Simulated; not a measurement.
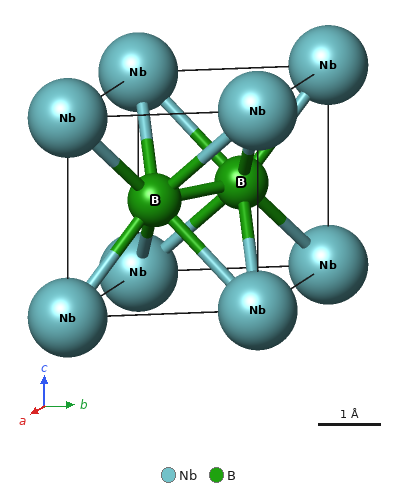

Fig. 1: The input geometry (ball-and-stick view of the cell of the calculation, seen slightly off an axis).

**Band-structure calculation of NbB2**

NbB2 (P6/mmm, 3 atoms in the cell), computed with DFT, PBE, all-electron LAPW, scalar-relativistic, no spin polarisation.

The structure derives from a Materials Project entry.

The program's output:
```
Nb: projections on atomic orbitals take those of the free atom 1s2 2s2 2p6 3s2 3p6 3d10 4s2 4p6 4d4 5s1, of charge +0.00 (hamiltonian.pseudopotentials.projection_atoms)
B: projections on atomic orbitals take those of the free atom 1s2 2s2 2p1, of charge +0.00 (hamiltonian.pseudopotentials.projection_atoms)
LAPW: plane waves up to 8.775 Å⁻¹, error target 1.0e-3 eV per atom; small_component_spin mean_spin; B in spheres of 0.898 Å, 5 of its electrons in bands, Dirac shells []; Nb in spheres of 1.243 Å, 31 of its electrons in bands, Dirac shells [] (how accurate: hamiltonian.pseudopotentials.lapw.basis_error, Limitations)
Engine: dft, aarch64-unknown-linux-gnu
Pseudopotentials: kind: all_electron
Pseudopotential: Nb, LAPW, valence charge 31, lapw/all_electron/scalar/gaussian/Nb, Koelling and Harmon's equation, gaussian nucleus
Pseudopotential: B, LAPW, valence charge 5, lapw/all_electron/scalar/gaussian/B, Koelling and Harmon's equation, gaussian nucleus
Functional definition: PBE
  parameter kappa = 0.804
  parameter beta = 0.06672455060314922
  exchange = pbe_x(kappa = kappa, mu = beta*pi^2/3)
  correlation = pbe_c(beta = beta)
Crystal: 3 atoms, lattice volume = 28.040 Å³
Basis set: ecut = 293.34058074534187 eV, 327 PW (Γ), exchange–correlation at level 2
Bands: 25, of which v1, the nominal top of the filled ones, is band 21 counted from 1 (20 counted from 0)
Symmetry: 24 space group operations
Space group: P6/mmm (ITA 191), of the structure as read, at distance tolerance 3.0e-5 Å
k-points: 126 of 1859
Non-local potential: Nb, projectors of the file, none
Non-local potential: B, projectors of the file, none
Initial density: superposition of atomic densities (chi_scale 0.1, normalization cell, long waves kept (reshape's long-wave potential 0.00 eV rms))
Initial wavefunctions: plane waves of lowest kinetic energy (no species holds an atomic orbital)
Functional: x = pbe(κ = 0.804, μ = 0.2195149727645171), c = pbe(β = 0.06672455060314922)
iter 1 solved again at ethr=2.25e-2 eV; its pass at ethr=1.00e-1 eV (dr2=9.23e0 eV) is discarded
SCF iter   1: F=—  HF=-105303.569864 eV  |F-HF|=—  |Δ(HF+E_count)|=         —  Δρ=1.31e-1  dr2=9.23e0  ethr=2.25e-2  ⟨swp⟩=2.0  Hψ=20730  notcnv=0
preconditioner: auto → none  [metal: Δε(μ)=0.044 eV  Ē_g=10.573 eV  σ=0.050 eV  W_gap=0.21  n_scr=8 (ndim 8)  ℏωp=23.3 eV  f_vac=0.000  D(μ)=1.00/eV (n_scr^D=8)  sad-step TF]
SCF iter   2: F=—  HF=-105300.562902 eV  |F-HF|=—  |Δ(HF+E_count)|=    3.01e0  Δρ=4.71e-2  dr2=1.19e0  ethr=2.25e-2  ⟨swp⟩=2.2  Hψ=8102  notcnv=0
iter 3 solved again at ethr=1.51e-4 eV; its pass at ethr=2.90e-3 eV (dr2=6.18e-2 eV) is discarded
SCF iter   3: F=—  HF=-105300.335872 eV  |F-HF|=—  |Δ(HF+E_count)|=         —  Δρ=1.33e-2  dr2=6.20e-2  ethr=1.51e-4  ⟨swp⟩=2.0  Hψ=16575  notcnv=0
the basis was enlarged: its passes take 24.0 KiB over the memory plan, 1 of 1 planned eigensolver slots
SCF iter   4: F=—  HF=-105300.301061 eV  |F-HF|=—  |Δ(HF+E_count)|=   3.48e-2  Δρ=4.37e-3  dr2=2.77e-3  ethr=1.51e-4  ⟨swp⟩=3.0  Hψ=9660  notcnv=0
SCF iter   5: F=—  HF=-105300.296782 eV  |F-HF|=—  |Δ(HF+E_count)|=   4.28e-3  Δρ=1.45e-3  dr2=3.79e-4  ethr=6.76e-6  ⟨swp⟩=2.9  Hψ=9294  notcnv=0
SCF iter   6: F=—  HF=-105300.296766 eV  |F-HF|=—  |Δ(HF+E_count)|=   1.57e-5  Δρ=1.68e-4  dr2=7.33e-6  ethr=9.24e-7  ⟨swp⟩=2.0  Hψ=8933  notcnv=0
SCF iter   7: F=—  HF=-105300.296756 eV  |F-HF|=—  |Δ(HF+E_count)|=   1.05e-5  Δρ=2.39e-5  dr2=2.22e-7  ethr=1.79e-8  ⟨swp⟩=3.0  Hψ=9191  notcnv=0
SCF iter   8: F=-105300.296756 eV  HF=-105300.296756 eV  |F-HF|=1.18e-8  |Δ(HF+E_count)|=   1.07e-7  Δρ=5.24e-6  dr2=1.03e-8  ethr=5.42e-10  ⟨swp⟩=3.0  Hψ=9214  notcnv=0
SCF 1 converged in 8 iterations: F = -105300.296756 eV  dr2 = 1.03e-8
```

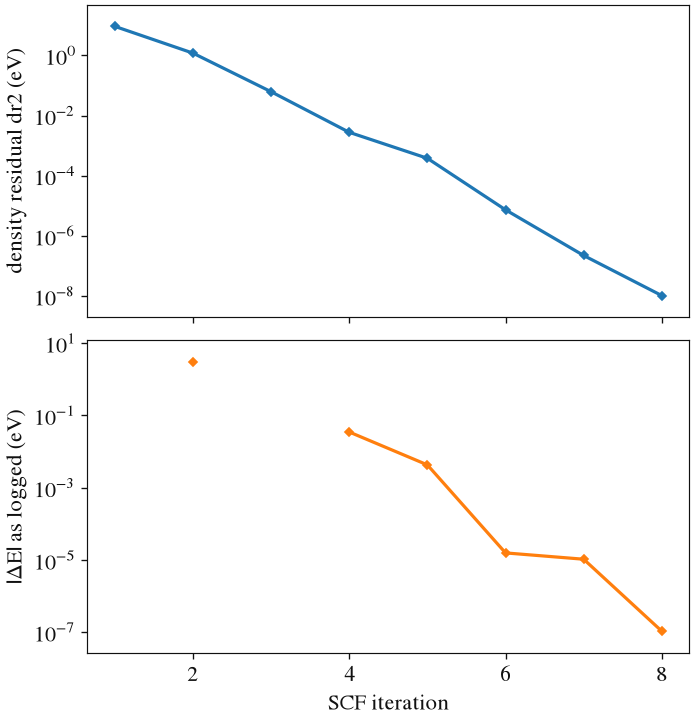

Fig. 2: Convergence of the self-consistent field: density residual dr2 and size of the energy change against the SCF iteration. The residual falls at every step.

```
NSCF: frozen V_eff on 113 k-points
SCF converged after 8 iterations
Free energy (F): -105300.296756 eV
Harris-Foulkes:  -105300.296756 eV  (|F-HF|=1.18e-8)
Internal energy: -105300.288891 eV  (E = F + TS)
E sigma→0 (E₀):  -105300.292823 eV
Entropy (-TS):   -0.007865 eV (-2.622 meV/atom)
Fermi energy:    19.754173 eV
--- Per-component energies (eV) ---
  E_band       = -5128.406077
  E_kinetic    = 108887.363434
  E_xc         = -3464.234536
  E_electrostatic = -210723.417789  (all electrons and nuclei)
  E_smearing   = -0.007865  (= −TS)
  E_closure    = 0.000000  (closes the sum)
  E_atoms      = -105274.522247  (free atoms, spherical and without spin; not in F)
  Σ components = -105300.296756   (vs F -105300.296756, Δ=0.00e0)
  Basis errors (estimates in eV, not in F): energy 5.1e-4 per atom: plane waves 4.4e-4 (2.4e-4 summed), levels above the bands 2.1e-40, relativity 2.3e-8, radial functions 7.1e-5, core shells 2.7e-11; eigenvalues (radial functions only) 3.4e-6; not estimated: angular momenta, meshes, grids; target (lapw.basis_error) 1.0e-3; muffin-tin radii B 0.898 Å, Nb 1.243 Å
--- Forces (eV/Å), atoms counted from 1 ---
  atom   1  Nb     0.00000000    -0.00000000     0.00000000
  atom   2  B     -0.00000000     0.00000000    -0.00000000
  atom   3  B      0.00000000    -0.00000000     0.00000000
  max |Σ_I F_I| component: 9.25e-18 eV/Å
--- Stress (GPa, compression-positive) ---
       -1.447368       0.000000      -0.000000
        0.000000      -1.447368      -0.000000
        0.000000      -0.000000      -2.606636
  P = ⅓ Tr σ = -1.8338 GPa (-18.338 kbar)
--- Band table (eV; the first three rows and the last of 126) ---
  k-point 0: bands = ["-416.3466", "-324.2432", "-324.2219", "-324.2219", "-173.8224", "-173.8164", "-173.8164", "-173.8010", "-173.8010", "-154.4845", "-154.4725", "-36.0181", "-12.2029", "-11.7618", "-11.7618", "5.5428", "15.5319", "15.5319", "15.5449", "16.5520", "20.9734", "20.9734", "22.7653", "22.7653", "24.0270"]
  k-point 1: bands = ["-416.3466", "-324.2432", "-324.2219", "-324.2219", "-173.8224", "-173.8164", "-173.8164", "-173.8010", "-173.8010", "-154.4845", "-154.4725", "-36.0165", "-12.2299", "-11.7597", "-11.7597", "5.6712", "14.9571", "15.6224", "15.6224", "17.0725", "20.4958", "20.4958", "22.4859", "22.4859", "24.0739"]
  k-point 2: bands = ["-416.3466", "-324.2432", "-324.2219", "-324.2219", "-173.8224", "-173.8164", "-173.8164", "-173.8010", "-173.8010", "-154.4845", "-154.4725", "-36.0122", "-12.3017", "-11.7541", "-11.7541", "6.0379", "13.9794", "15.8923", "15.8923", "17.8958", "19.6534", "19.6534", "21.7551", "21.7551", "24.0678"]
  k-point 125: bands = ["-416.3466", "-324.2432", "-324.2219", "-324.2219", "-173.8224", "-173.8164", "-173.8164", "-173.8010", "-173.8010", "-154.4791", "-154.4779", "-35.9050", "-12.3400", "-12.2610", "-12.1577", "9.3482", "10.0787", "13.5372", "15.4068", "15.5145", "21.8451", "23.8794", "23.8944", "24.6360", "25.1716"]
--- Löwdin populations: 3 sites ---
  site symbol       q [e]
     0     Nb     40.3668
     1      B      5.2995
     2      B      5.2995
  spilling = 0.000670 (of n_electrons = 51.000000)
```

File populations.tsv:
```
# site	symbol	l	j	q
# orbitals = lowdin
# n_electrons = 51.000000
# spilling = 0.000670
# projection_atom_Nb: 1s2 2s2 2p6 3s2 3p6 3d10 4s2 4p6 4d4 5s1
# projection_atom_B: 1s2 2s2 2p1
0	Nb	0_1S	-	1.999994
0	Nb	0_2S	-	1.999734
0	Nb	0_3S	-	1.995345
0	Nb	0_4S	-	1.916499
0	Nb	0_5S	-	0.322272
0	Nb	1_2P	-	5.999999
0	Nb	1_3P	-	5.999896
0	Nb	1_4P	-	5.984080
0	Nb	2_3D	-	9.999938
0	Nb	2_4D	-	4.149062
1	B	0_1S	-	1.986836
1	B	0_2S	-	0.720832
1	B	1_2P	-	2.591829
2	B	0_1S	-	1.986836
2	B	0_2S	-	0.720832
2	B	1_2P	-	2.591829
```

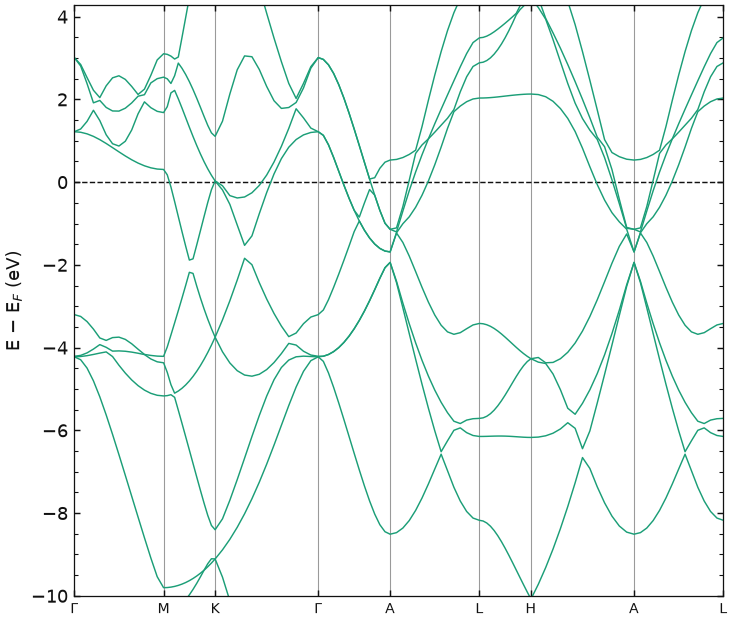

Fig. 3: Band structure along Γ–M–K–Γ–A–L–H–A–L, with energies from the Fermi level. Bands cross the Fermi level: a metal at this level of theory.

The run was set up as follows.

Input file:
```yaml
crystal:
  lattice:
    - [3.1110939549, 0.0, 0.0]
    - [-1.5555469774, 2.6942863985, 0.0]
    - [0.0, 0.0, 3.34520631]
  atoms:
    - { symbol: Nb, position: [0.0, 0.0, 0.0] }
    - { symbol: B, position: [0.3333333333, 0.6666666667, 0.5] }
    - { symbol: B, position: [0.6666666667, 0.3333333333, 0.5] }
kpoints:
  mp_grid: { grid: [13, 13, 11] }
  band_path:
    path:
      - [0.0, 0.0, 0.0]
      - [0.5, 0.0, 0.0]
      - [0.3333333333, 0.3333333333, 0.0]
      - [0.0, 0.0, 0.0]
      - [0.0, 0.0, 0.5]
      - [0.5, 0.0, 0.5]
      - [0.3333333333, 0.3333333333, 0.5]
      - [0.0, 0.0, 0.5]
      - [0.5, 0.0, 0.5]
    npoints: 14
scf:
  occupations: { method: fermi_dirac, width: 0.05 }
hamiltonian:
  xc: pbe
  pseudopotentials: { kind: all_electron, lapw: { basis_error: 0.001 } }
output:
  forces: true
  stress: true
  eigenvalues: true
  populations: true
```

Command:
```bash
dft run input.yaml --threads 1 --pin off --max-ram 3072MiB --backend cpu --events-out ev --progress --plain --runs-dir out
```

Key numbers:

| quantity | value |
| --- | --- |
| outcome | converged |
| space group (tolerance 0.01 Å) | P6/mmm (191) |
| electrons in bands (core shells apart) | 41 |
| free energy | −105300.2968 eV |
| Fermi energy | 19.754 eV |
| pressure | −1.83 GPa |
| electronic character | metal |
| largest force (length of the vector) | under 0.001 eV/Å |
| hardware | 1 thread of Arm Neoverse V1, 24 GiB of memory available, shared host |
| wall time | 37 s |
| peak memory | 0.43 GiB |
